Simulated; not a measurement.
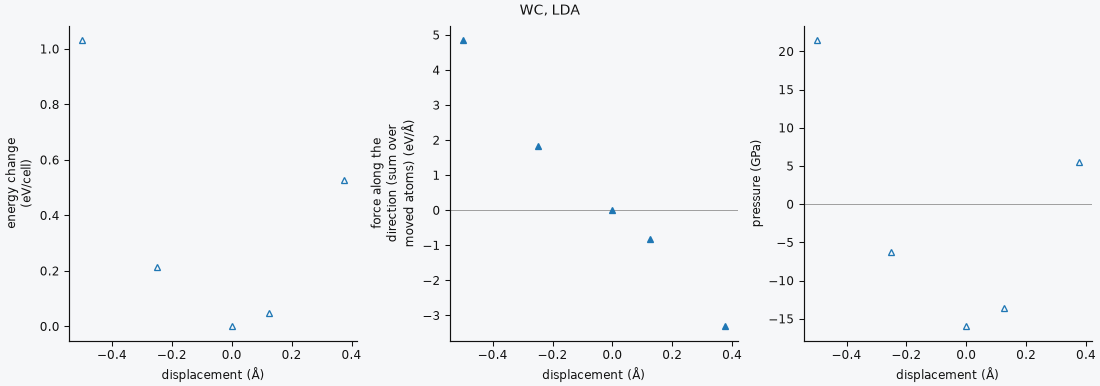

Plotted: energy change, force along the direction (sum over moved atoms) and pressure against displacement for WC, space group Fm-3m (No. 225).

Cell as given: a = 3.101 Å, b = 3.101 Å, c = 3.101 Å, α = 60.00°, β = 60.00°, γ = 60.00°; 2 atoms.

Method: all atoms of one element of a crystal moved along a line, all else fixed, by plane-wave density functional theory with PAW datasets, free energies less that of the undisturbed cell, pressure positive in compression; scalar-relativistic. Level: LDA, no spin polarisation.

wave cutoff 420 eV; k mesh 18×18×18; occupations Gaussian; smearing width 0.15 eV; k shift (0, 0, 0) (mesh steps); start as given; moved element W; direction (0, −0.7071, −0.7071) (Cartesian unit vector).

The numbers behind the figure:

| displacement (Å) | energy change (eV/cell) | force along the direction (sum over moved atoms) (eV/Å) | pressure (GPa) |
| --- | --- | --- | --- |
| −0.500 | 1.03 | 4.85 | 21.5 |
| −0.250 | 0.21 | 1.84 | −6.2 |
| 0.000 | 0.00 | 0.00 | −16.0 |
| 0.125 | 0.05 | −0.82 | −13.6 |
| 0.375 | 0.53 | −3.31 | 5.5 |

Limits of the calculation: reference crystal is not relaxed.

Cost: 5 of the runs behind this (LDA single point; inputs of 2 atoms) took 5 to 36 s of wall time each (median 25 s), on one thread (processor not recorded). Launch command: `dft run input.yaml --threads 1 --pin off --max-ram 1228MiB --backend cpu --events-out ev --progress --plain --runs-dir out`. The program was a development build.
